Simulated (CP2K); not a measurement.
System: LaSe, space group Fm-3m (No. 225).

The given structure:
```cif
data_structure
_symmetry_space_group_name_H-M 'P 1'
_symmetry_Int_Tables_number 1
_cell_length_a 4.2851
_cell_length_b 4.2851
_cell_length_c 4.2851
_cell_angle_alpha 60.000
_cell_angle_beta 60.000
_cell_angle_gamma 60.000
_cell_volume 55.64
loop_
_atom_site_label
_atom_site_type_symbol
_atom_site_fract_x
_atom_site_fract_y
_atom_site_fract_z
_atom_site_occupancy
La1 La 0.00000 0.00000 0.00000 1
Se1 Se 0.50000 0.50000 0.50000 1
```

Computed with CP2K 2026.2: DFT in Gaussian orbitals with a plane-wave density, no spin polarisation; energies at scaled volumes of the given cell, shape and fractions fixed, counted from the fit's minimum, third-order Birch-Murnaghan fit. Level: PBE.

- k mesh: 8×8×8
- occupations: Fermi–Dirac
- smearing width: 0.05 eV
- potentials: GTH PBE with UZH TZVP basis
- density cutoff: 6123 eV
- program settings: ngrids 4, basis sets La TZVP-MOLOPT-SR-GTH-q11, basis sets Se TZVP-MOLOPT-PBE-GTH-q6, cutoff ry 450 Ry, rel cutoff ry 60 Ry

What does the calculation give for the energy and pressure against volume? The volume takes the values 26.15, 26.71, 27.26, 27.82, 28.37, 28.93, 29.49 Å³/atom.

A third-order Birch–Murnaghan fit gives V0 = 28.67 Å³/atom, B0 = 69.5 GPa and B′ = 4.5. The energy is 56.81 meV/atom at volume 26.15 Å³/atom and 4.84 meV/atom at 29.49 Å³/atom; the lowest computed point is at volume 28.93 Å³/atom (0.52 meV/atom), in a single well. The pressure falls from 7.87 GPa at volume 26.15 Å³/atom to −1.84 GPa at 29.49 Å³/atom, and changes sign near 28.67 Å³/atom.

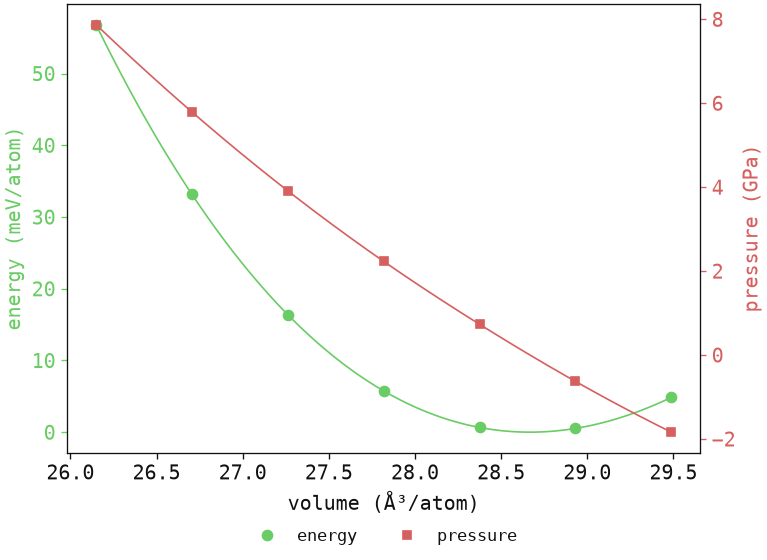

Cost: the PBE equation of state behind this (2 atoms in its input) took 12 min of wall time on one thread of Arm Neoverse V1. The host was shared, so the time is rough.
